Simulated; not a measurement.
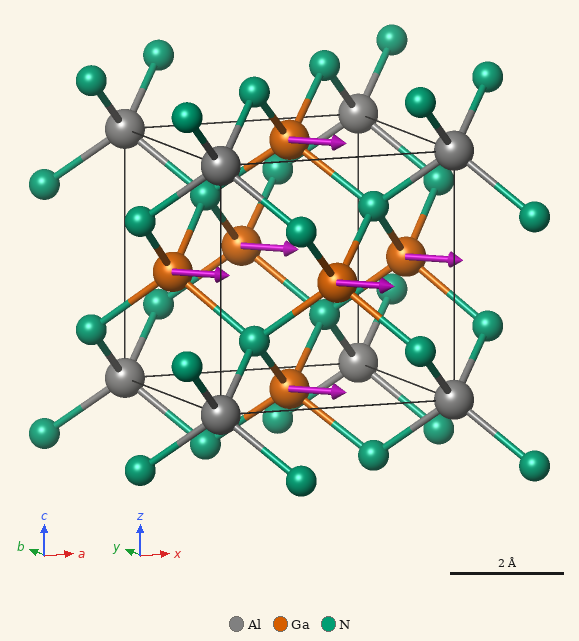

A crystal of AlGa₃N₄ (P-43m): the whole Ga sublattice is shifted rigidly, along Cartesian [1 -1 0], all else fixed. The picture shows the reference cell. The purple arrows give the direction of positive displacement. A ball-and-stick model of the cell of the calculation, seen slightly off an axis.

Computed with an electronic-structure code, DFT r2SCAN, scalar-relativistic, plane waves, PAW. Set-up: plane-wave cutoff 500 eV; k-point mesh 6 × 6 × 6; occupations gaussian; smearing width 0.05 eV; no spin polarisation. Energies (free energies at the smearing named) are counted from the relaxed crystal.

```
CELL_PARAMETERS angstrom
4.46534 0.00000 0.00000
0.00000 4.46534 0.00000
0.00000 0.00000 4.46534
ATOMIC_POSITIONS crystal
Al 0.00000 0.00000 0.00000
Ga 0.50000 0.50000 0.00000
Ga 0.50000 0.00000 0.50000
Ga 0.00000 0.50000 0.50000
N 0.75535 0.75535 0.24465
N 0.75535 0.24465 0.75535
N 0.24465 0.75535 0.75535
N 0.24465 0.24465 0.24465
```

### Give the energy at each point (the displacement: −0.1000, −0.0750, −0.0500, −0.0250, 0.0000, 0.0125, 0.0250, 0.0375, 0.0500, 0.0625, 0.0750, 0.0875, 0.1000 Å).

| displacement (Å) | energy change (meV/cell) |
| --- | --- |
| −0.1000 | 220.9 |
| −0.0750 | 123.8 |
| −0.0500 | 54.9 |
| −0.0250 | 13.7 |
| 0.0000 | 0.0 |
| 0.0125 | 3.4 |
| 0.0250 | 13.7 |
| 0.0375 | 30.9 |
| 0.0500 | 54.9 |
| 0.0625 | 85.9 |
| 0.0750 | 123.8 |
| 0.0875 | 168.8 |
| 0.1000 | 220.9 |

Points that are alike by symmetry were computed once.

The lowest computed point lies at the displacement 0.00 Å (0.0 meV/cell). A fit over the points gives a curvature at zero of about 44 eV/Å² per cell. The well is symmetric. At the highest point the shortest interatomic distance is 1.87 Å, against 1.89 Å in the reference. The distortion takes the space group from P-43m to Cm.

As a plot (hollow markers are points alike by symmetry):

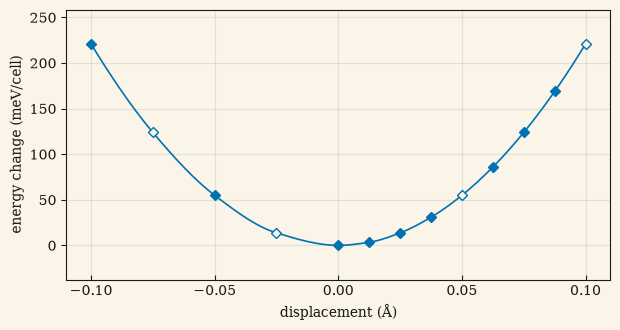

Cost: 9 of the runs behind this (r2SCAN single point; inputs of 8 atoms) needed 9 to 24 s of wall time each (median 24 s), on 2 threads of Arm Neoverse V2. Launch command: `dft run input.yaml --threads 2 --pin off --max-ram 5120MiB --backend cpu --events-out ev --progress --plain --runs-dir out`. The hosts were shared with other jobs. The program was a development build.
